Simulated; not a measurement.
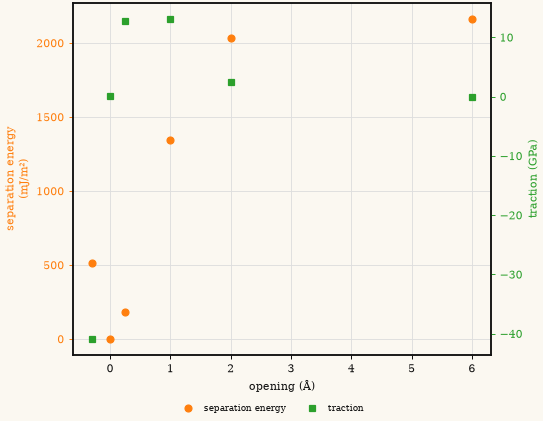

The picture above shows the separation energy and traction against opening for Ge, space group P6_3/mmc (No. 194).

Structure:
```xyz
16
Lattice="1.9985 -3.4615 0.0000 0.0000 0.0000 -6.5964 11.9909 6.9230 0.0000" Properties=species:S:1:pos:R:3 pbc="T T T"
Ge   10.9917    6.3460   -6.1814
Ge    2.9977   -0.5769   -6.1814
Ge    4.9962    2.8846   -6.1814
Ge    8.9932    2.8846   -6.1814
Ge   10.9917    4.0384   -2.8832
Ge    0.9992    0.5769   -2.8832
Ge    4.9962    0.5769   -2.8832
Ge    6.9947    4.0384   -2.8832
Ge   10.9917    6.3460   -3.7132
Ge    2.9977   -0.5769   -3.7132
Ge    4.9962    2.8846   -3.7132
Ge    8.9932    2.8846   -3.7132
Ge   10.9917    4.0384   -0.4150
Ge    0.9992    0.5769   -0.4150
Ge    4.9962    0.5769   -0.4150
Ge    6.9947    4.0384   -0.4150
```

Calculation: rigid opening of a crystal across a plane by lengthening cell vector c along the normal, one cut a cell, unrelaxed, by plane-wave density functional theory with PAW datasets, free energies less that of the undisturbed cell; scalar-relativistic. Level: PBEsol, no spin polarisation.

wave cutoff 420 eV; k mesh 12×7×4; occupations Gaussian; smearing width 0.15 eV; k shift (0, 0, 0) (mesh steps); start relaxed; height of the cut 0 (fraction of cell vector c).

The points at opening 0.50 Å and 3.00 Å are left out of the plot. What values does the calculation give there?

```csv
opening (Å),separation energy (mJ/m²),traction (GPa)
0.50,562.4,16.55
3.00,2144.9,0.35
```

Timing: 8 of the runs behind this (PBEsol single point; inputs of 16 atoms) took 65 s to 2.7 min of wall time each (median 88 s), on 2 threads of virtual AMD Turin (Zen 5). Launch command: `dft run input.yaml --threads 2 --pin off --max-ram 5120MiB --backend cpu --events-out ev --progress --plain --runs-dir out`. The hosts were shared, so the times are rough. The program was a development build.
